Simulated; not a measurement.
A series of calculations on SrClF

**1. Relaxation**

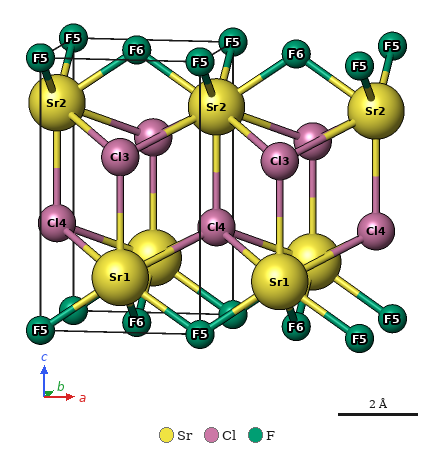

Solid SrClF (set up in P4/nmm), before the relaxation. Style: ball-and-stick. Shown: the cell of the calculation, repeated 2 × 1 × 1 with one cell outlined, slightly off an axis.

These are results of DFT PBEsol, scalar-relativistic, plane waves, PAW, not measurements.

Input file:
```yaml
crystal:
  lattice:
    - [4.1259, 0.0, 0.0]
    - [0.0, 4.1259, 0.0]
    - [0.0, 0.0, 6.9579]
  atoms:
    - { symbol: Sr, position: [0.5, 0.0, 0.2015] }
    - { symbol: Sr, position: [0.0, 0.5, 0.7985] }
    - { symbol: Cl, position: [0.5, 0.0, 0.6429] }
    - { symbol: Cl, position: [0.0, 0.5, 0.3571] }
    - { symbol: F, position: [0.0, 0.0, 0.0] }
    - { symbol: F, position: [0.5, 0.5, 0.0] }
basis:
  ecutwfc: 420
kpoints:
  mp_grid: { grid: [6, 6, 4] }
hamiltonian:
  xc: pbesol
scf:
  occupations: { method: gaussian, width: 0.02 }
output:
  forces: true
  stress: true
  eigenvalues: true
relax:
  adjacent_minimum: "off"
  f_tol: 0.005
  max_steps: 80
  cell: { stress_tol: 0.05 }
```

**Predict the outcome.**

The largest moves relative to the cell, 0.005 Å, are those of Cl3 and Cl4. Cl3 goes along +c. Largest moves by element: Cl 0.005 Å, Sr 0.002 Å. F stays in place. The drawn cell changes as follows: a = b 4.126 → 4.086 Å (−1.0 %), c 6.958 → 6.911 Å (−0.7 %); the volume changes by −2.6 %. Some distances before and after: Sr1–Cl4 3.112 → 3.082 Å, Sr1–F5 2.494 → 2.472 Å, Sr1–Cl3 3.071 → 3.057 Å. The space group stays P4/nmm (No. 129). The energy falls by 2.5 meV per atom in 4 accepted moves (6 points after the start). The largest force component goes from 0.098 to 0.0015 eV/Å. Pressure: −1.47 GPa at the start and −0.01 GPa at the end. At 2 points the geometry stayed and the basis and grid were re-selected for the new cell (energy shift of 0.6 meV per atom at most each time).

Step by step:

| step | E − E(0), meV/atom | largest force component, eV/Å | pressure, GPa | volume, Å³/atom | note |
| --- | --- | --- | --- | --- | --- |
| 0 | 0.00 | 0.0980 | -1.47 | 19.741 |  |
| 1 | -3.00 | 0.0506 | 0.51 | 19.099 |  |
| 2 | -3.05 | 0.0067 | -0.02 | 19.254 |  |
| 3 | -3.06 | 0.0020 | 0.00 | 19.251 |  |
| 4 | -2.46 | 0.0019 | -0.07 | 19.251 | same geometry, new basis |
| 5 | -2.49 | 0.0015 | 0.00 | 19.230 |  |
| 6 | -2.46 | 0.0015 | -0.01 | 19.230 | same geometry, new basis |

The end point in the same view:

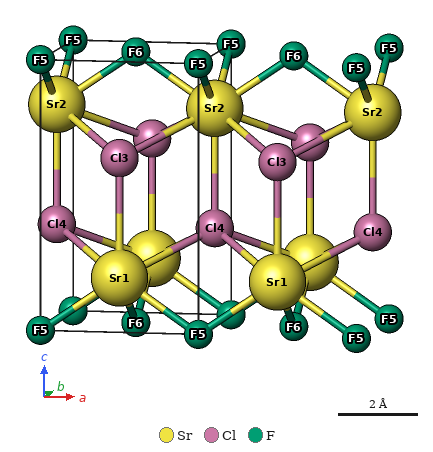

**2. Relaxation**

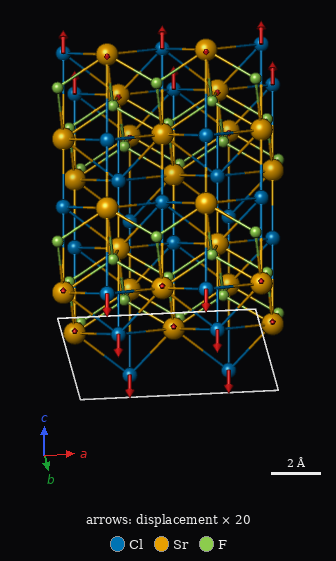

A relaxation of a slab of composition SrClF (cut from the P4/nmm phase). The starting structure is drawn; red arrows show the displacements, magnified 20 times.

A ball-and-stick model of the 2 × 2 repeat of the cell, outlined in the plane, without the vacuum, seen from a free direction.

Case: (0 0 1) slab, atoms relaxed. The slab is the (0 0 1) face of SrClF.

All numbers below come from an electronic-structure code, DFT PBEsol, scalar-relativistic, plane waves, PAW. Settings: plane-wave cutoff 420 eV; k-point mesh 7 × 7 × 1; occupations gaussian; smearing width 0.05 eV; no spin polarisation; dipole correction; atoms relaxed in a fixed cell; force threshold 0.02 eV/Å; at most 60 steps.

Atoms of which element are displaced furthest, and by how much?

Chlorine: up to 0.053 Å, against 0.013 Å for strontium.

What did the optimiser do to the structure, and how much energy did it gain?

The energy falls by 11.0 meV per cell of the calculation in 2 accepted moves (3 points after the start). Largest force component: 0.17 eV/Å at the start, 0.0084 eV/Å at the end. 1 step only repeated the SCF at the same geometry. The largest moves relative to the layer's centre, 0.053 Å, are those of Cl atoms. By element the largest moves are Cl 0.053 Å, Sr 0.013 Å, F 0.005 Å. The lattice vectors keep their values. Near-neighbour distances that change, for instance: Cl–Sr 3.854 → 3.907 Å, Cl–Sr 3.082 → 3.105 Å, Cl–Sr 3.854 → 3.841 Å. Bond angles that change, for instance: Sr–Cl–Sr 139.3° → 137.0°. The run took of the order of 2.2 core-minutes on a shared host.

**3. A change**

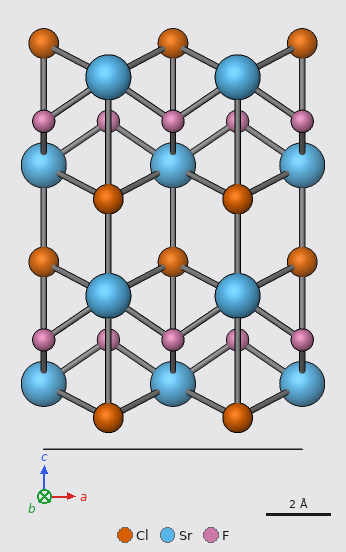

The starting point is a (0 0 1) slab of SrClF as cut from the relaxed bulk. Style: ball-and-stick. Shown: the 2 × 2 repeat of the cell, outlined in the plane, without the vacuum, along the b axis.

Theory: DFT PBEsol, scalar-relativistic, plane waves, PAW. Settings: plane-wave cutoff 420 eV; occupations gaussian; no spin polarisation. The k-mesh is chosen for each cell (6×6×4, 7×7×1). Smearing widths differ between the runs.

Now this is done to it. The atoms of the slab are relaxed at the bulk's in-plane cell.

Q: What does the calculation give for the changed structure?

A: The surface energy (mean of the two faces) falls from 0.22 to 0.21 J/m². The top spacing, between the Cl and Sr planes, goes from 1.07 to 1.14 Å (+6.1 %), the bottom one (Cl to Sr) from 1.07 to 1.14 Å (+6.1 %). The cell doesn't change. The largest moves relative to the layer's centre, 0.053 Å, are those of Cl atoms. Largest moves by element: Cl 0.053 Å, Sr 0.013 Å, F 0.005 Å. Near-neighbour distances before and after: Cl–Sr 3.854 → 3.841 to 3.907 Å, Cl–Sr 3.082 → 3.082 to 3.105 Å, F–Sr 2.472 → 2.468 Å.
